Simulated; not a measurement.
System: LiVS₂, space group P-3m1 (No. 164).

Structure:
```xyz
4
Lattice="3.3803 0.0000 0.0000 -1.6902 2.9274 0.0000 0.0000 0.0000 6.1381" Properties=species:S:1:pos:R:3 pbc="T T T"
Li    0.0000    0.0000    3.0690
V     0.0000    0.0000    0.0000
S     0.0000    1.9516    1.4425
S     1.6902    0.9758    4.6956
```

How it was computed, with an electronic-structure code: several magnetic starts of one crystal ranked at fixed atoms, signs over the magnetic atoms (u up, d down), a propagation vector with a half doubling the cell with reversed moments; plane-wave DFT of a periodic cell. Level: PBE.

| setting | value |
| --- | --- |
| cell charge | 0 e |
| exact exchange fraction | 0 |
| dispersion correction | none |
| potentials | PAW default |
| wave cutoff | 420 eV |
| k mesh | 12x12x8 |
| k shift | none |
| occupation rule | Gaussian |
| occupation width | 0.1 eV |

The k mesh is that of the cell as given; doubled cells use half as many points along the doubled vectors; key: 1 = non-magnetic; 2 = ferromagnetic; 3 = parallel large; 4 = antiferromagnetic doubled q=(0 0 1/2); 5 = antiferromagnetic doubled q=(0 1/2 0); 6 = parallel small.

What does the calculation give for the energy above the lowest of each magnetic start?

No. 6 ended non-magnetic. Among these starts the lowest is no. 5; the next, no. 2, is 30.9 meV/atom higher.

```json
{"magnetic start": "no. 1", "energy above the lowest (meV/atom)": "35.5", "largest site moment (μB)": "0.000", "final order": "non-magnetic"}
{"magnetic start": "no. 2", "energy above the lowest (meV/atom)": "30.9", "largest site moment (μB)": "1.478", "final order": "ferromagnetic"}
{"magnetic start": "no. 3", "energy above the lowest (meV/atom)": "30.9", "largest site moment (μB)": "1.478", "final order": "ferromagnetic"}
{"magnetic start": "no. 4", "energy above the lowest (meV/atom)": "33.2", "largest site moment (μB)": "1.448", "final order": "antiferromagnetic"}
{"magnetic start": "no. 5", "energy above the lowest (meV/atom)": "0.0", "largest site moment (μB)": "1.363", "final order": "antiferromagnetic"}
{"magnetic start": "no. 6", "energy above the lowest (meV/atom)": "35.5", "largest site moment (μB)": "0.000", "final order": "non-magnetic"}
```

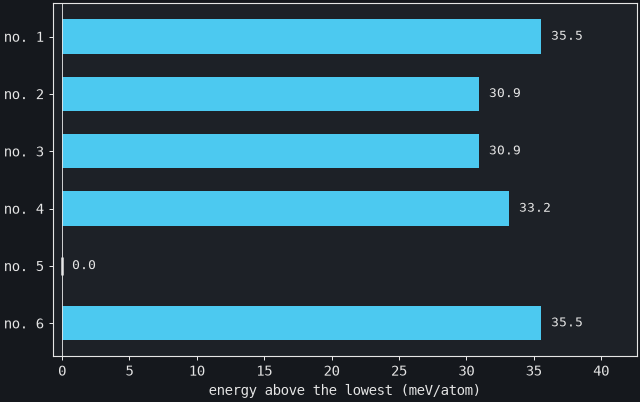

Note: in some of the runs the starting moments died away.

Run times: 6 timed runs behind this (PBE single point; inputs of 4 to 8 atoms) took 6.8 to 80 s of wall time each (median 28 s), on one thread of Intel Xeon Platinum 8488C (Sapphire Rapids). Launch command: `dft run input.yaml --threads 1 --pin off --max-ram 2560MiB --backend cpu --events-out ev --progress --plain --runs-dir out`. The hosts were shared, and the program was a development build.
